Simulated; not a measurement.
The compound is SiGe (space group F-43m, No. 216), taken as the input geometry of an electronic-structure calculation (not necessarily at equilibrium).

```xyz
8
Lattice="5.5982 0.0000 0.0000 0.0000 5.5982 0.0000 0.0000 0.0000 5.5982" Properties=species:S:1:pos:R:3 pbc="T T T"
Si    0.0000    0.0000    0.0000
Ge    1.3996    1.3996    1.3996
Si    0.0000    2.7991    2.7991
Ge    1.3996    4.1987    4.1987
Si    2.7991    0.0000    2.7991
Ge    4.1987    1.3996    4.1987
Si    2.7991    2.7991    0.0000
Ge    4.1987    4.1987    1.3996
```

Bonds are taken as Ge–Si below 2.7 Å; no other contact counts. Atoms with one bond or none are removed and atoms with two bonds are replaced by edges, until no such atom is left.

Derive the underlying net.

The result is a uninodal 4-connected, three-periodic net: Si and Ge are 4-connected nodes. It is the dia net, known from diamond, zinc blende and cristobalite. It is a single net, without interpenetration.

```json
{"node": "Si and Ge", "links": "4", "point symbol": "6^6", "coordination sequence": "4 12 24 42"}
```

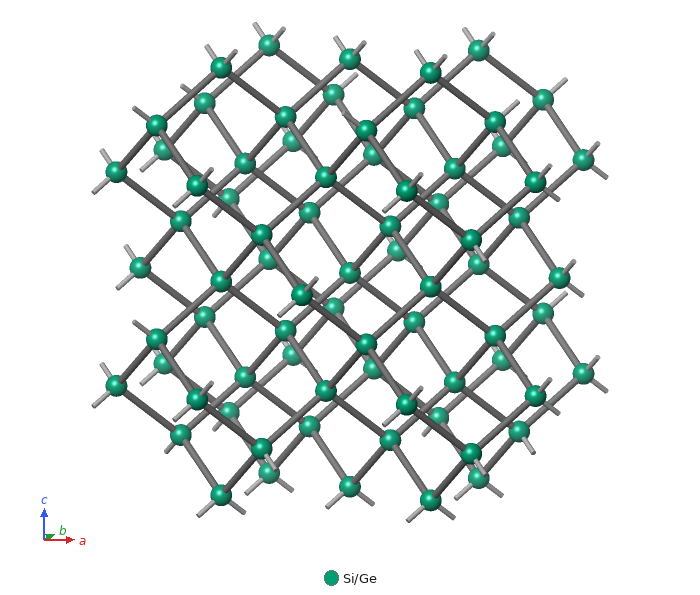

Nodes are coloured by topological kind. Edges to nodes outside the piece are drawn as stubs.

Run time: the PBE single point behind this (54 atoms in its input) took 13 s on 4 threads of Arm Neoverse V1, with a peak memory of 1.3 GiB. The command was `dft run input.yaml --threads 4 --pin off --max-ram 8192MiB --backend cpu --events-out ev --progress --plain --runs-dir out`. The host was shared, and the program was a development build.
